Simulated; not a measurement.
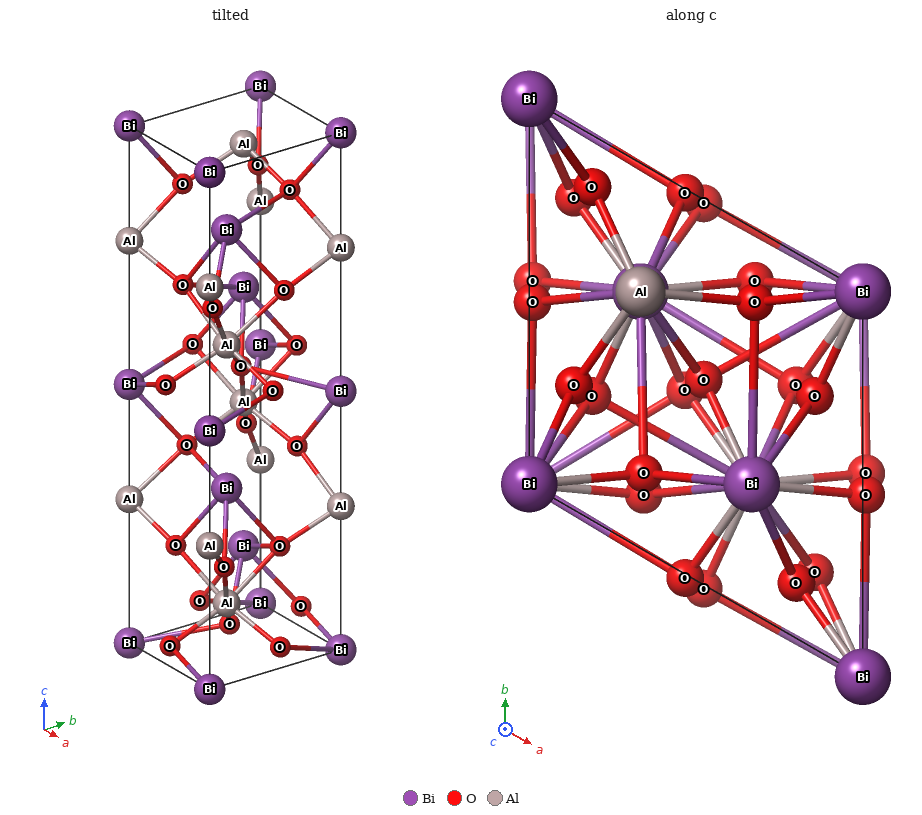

A ball-and-stick picture of a crystal structure, seen slightly off an axis and along the c axis. The wireframe shows the conventional unit cell. Cell: a = 5.41 Å, b = 5.41 Å, c = 13.49 Å, α = 90.00°, β = 90.00°, γ = 120.00°.

The model is a structure as deposited in the Crystallography Open Database, scaled to 102.1 % of the listed volume; its atoms and cell weren't optimised. The program was used for an electronic-structure calculation on it.

What can be read from this drawing?

The formula is AlBiO$_{3}$. The space group is R3c (No. 161); the lattice is rhombohedral (trigonal R). Counting shared atoms by their share gives 6 Al, 6 Bi, 18 O, or 30 atoms. Bi bonds to six O at about 2.3 to 2.6 Å. The O atoms are each bonded to two Bi and two Al (about 2.3 to 2.6 Å to Bi, 1.9 to 2.0 Å to Al). Each Al has six O in a distorted octahedral arrangement at about 1.9 to 2.0 Å. The bonds build a three-dimensional framework.

Electronic-structure method: DFT, PAW plane waves, PBE. Parameters: plane waves up to 420 eV, k-points about 0.24 Å⁻¹ apart, Methfessel-Paxton smearing of 0.05 eV, no spin polarisation.

Does it come out as a metal, or with a gap?

A semiconductor at this level, with a gap of 2.88 eV on the k-mesh.

State the Bader charges by element.

Al +2.55 e; Bi +1.87 e; O -1.47 e.

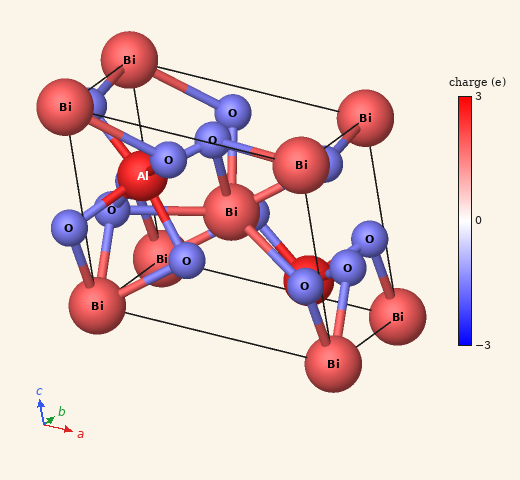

The atoms coloured by those charges. The run's cell of 10 atoms is drawn, so axes and origin can differ from the first picture.

Is this an equilibrium geometry for the method given?

No. The largest force is 0.30 eV/Å, on Bi. The pressure is 2.6 GPa, so the cell would expand. The stress isn't hydrostatic: its largest component is 3.7 GPa in size.

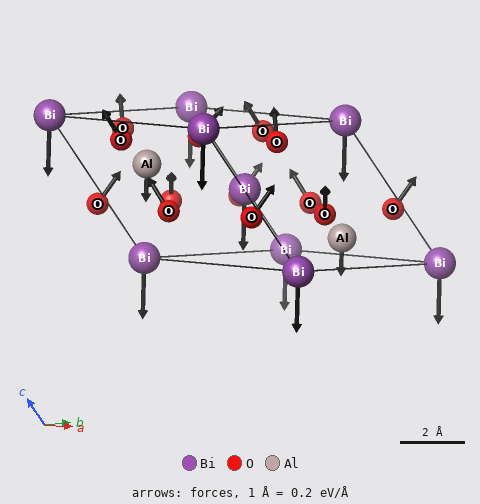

The forces as arrows. The run's cell of 10 atoms is drawn, so axes and origin can differ from the first picture.

Time and hardware: the run behind this (10 atoms in its input) took 1.7 min of wall time on one thread (processor not recorded). The program was a development build.
